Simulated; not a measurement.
System: AlGaN₂, space group P3m1 (No. 156).

Input file:
```
crystal:
  lattice:
    - [3.1467452972, 0.0, 0.0]
    - [-1.5733726486, 2.7251613666, 0.0]
    - [0.0, 0.0, 5.0962822583]
  atoms:
    - { symbol: Al, position: [0.0, 0.0, 0.9995428033] }
    - { symbol: Ga, position: [0.6666666667, 0.3333333333, 0.4972188334] }
    - { symbol: "N", position: [0.6666666667, 0.3333333333, 0.112543615] }
    - { symbol: "N", position: [0.0, 0.0, 0.6270947584] }
kpoints:
  mp_grid: { grid: [9, 9, 4] }
hamiltonian:
  xc: pbesol
scf:
  occupations: { method: fixed }
phonons:
  method: dfpt
  dielectric: true
  qpoints: [[0, 0, 0]]
  rigid_motions: translations
```

Run as:
```bash
dft run input.yaml --threads 2 --pin off --max-ram 2211MiB --backend cpu --events-out ev --progress --plain --runs-dir out
```

How it was computed, with an electronic-structure code: Born effective charges by linear response at the zone centre, in units of the proton charge, Cartesian axes of the given cell; DFT, PBEsol, plane waves, PAW. Level: PBEsol, no spin polarisation.

```csv
setting,value
periodic directions,3
potentials,PAW
wave cutoff,420 eV
k mesh,9×9×4
```

Predict the mean Born effective charge of each atom. The cases: Al; Ga; N 1; N 2.

The largest in size is that of N 2, −2.67 e, and the charges add up to 0.00 e. Al is the most anisotropic: its diagonal components run from 2.51 to 2.83 e.

```tsv
atom	mean Born effective charge (e)	Born charge xx (e)	Born charge zz (e)
Al	2.62	2.511	2.833
Ga	2.61	2.616	2.585
N 1	-2.56	-2.473	-2.729
N 2	-2.67	-2.653	-2.689
```

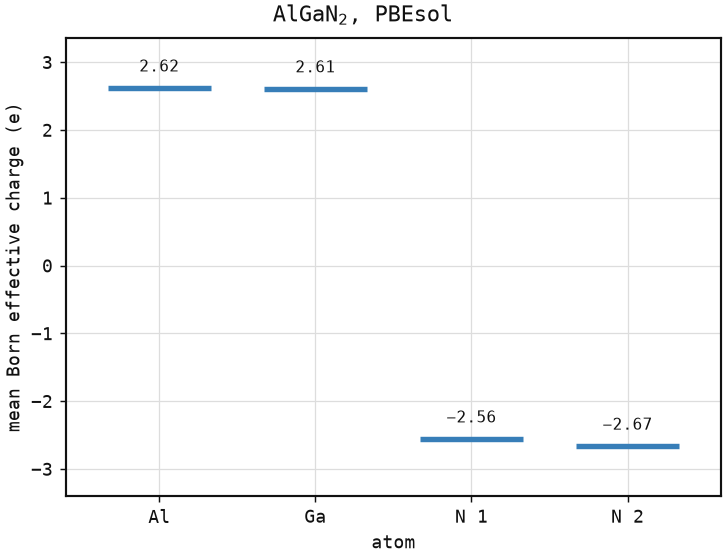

Caveats: response not fully shown to be converged on the k mesh.

The PBEsol phonon run behind this took 79 s on 2 threads of Arm Neoverse V2, with a peak memory of 0.8 GiB. The host was shared, so the time is rough. The program was a development build.
